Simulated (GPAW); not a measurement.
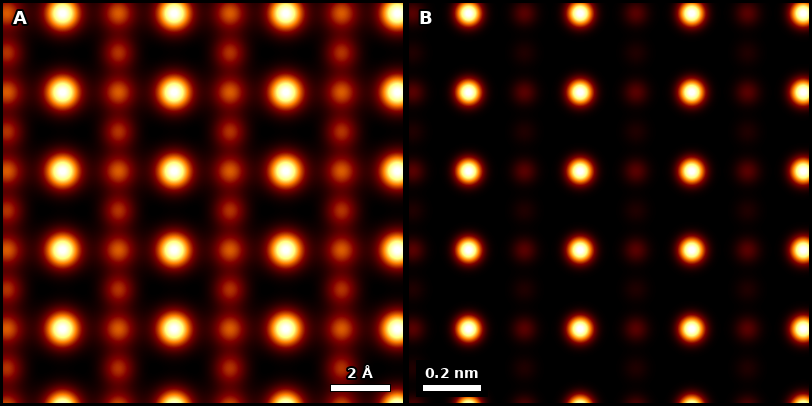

Two simulated images of the same area of EuTiO₃ (Pm-3m, No. 221) along [110], with a probe of 0.70 Å. One is incoherent Z contrast (Z^1.7 per atom), the other the projected potential of neutral atoms blurred by the probe (iDPC-like, thin sample). Brightness is counted from the darkest point of the image. Model: an entry of the Crystallography Open Database, as set up for an electronic-structure calculation.

Which panel is which, and how can one tell?

Answer. B is the Z-contrast image and A the potential image. The columns of 2 O per repeat reach about 6 % of the brightest peak (1 Eu + 1 O) in B but about 34 % in A, mainly since the potential grows much more slowly with atomic number. The O columns show clearly in A alone.

Run time: the PBE single point behind this (5 atoms in its input) took 4.8 min on one thread of Arm Neoverse V1. The host was shared with other jobs.
